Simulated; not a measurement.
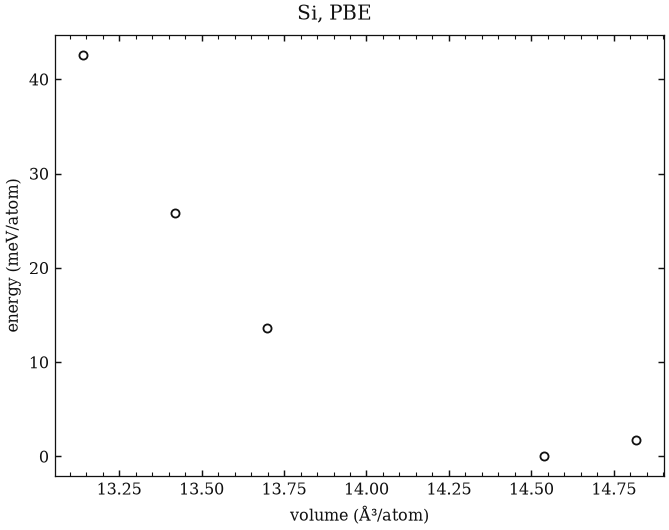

The plot gives the computed energy against volume for Si, space group I4/mmm (No. 139).

Cell as given: a = 2.653 Å, b = 2.653 Å, c = 2.653 Å, α = 104.34°, β = 104.34°, γ = 120.30°; 1 atom.

Computed with an electronic-structure code: all-electron LAPW DFT, no spin polarisation; energies at scaled volumes of the given cell, shape and fractions fixed, counted from the fit's minimum, third-order Birch-Murnaghan fit. Level: PBE.

- k mesh: 13×13×13
- occupations: Fermi–Dirac
- smearing width: 0.05 eV
- potentials: all electron LAPW, scalar relativistic
- program settings: basis error eV/atom 0.0005

The points at volume 13.98 Å³/atom and 14.26 Å³/atom are left out of the plot. What values does the calculation give there?

| volume (Å³/atom) | energy (meV/atom) |
| --- | --- |
| 13.98 | 5.55 |
| 14.26 | 1.18 |

Caveats: the atomic fractions, and in a volume scan the shape, are frozen while scaling, which makes layered, chain and framework solids too stiff.

Run time: the PBE equation of state behind this took 30 s of wall time on one thread of Arm Neoverse V2. The host was shared, so the time is rough. The program was a development build.
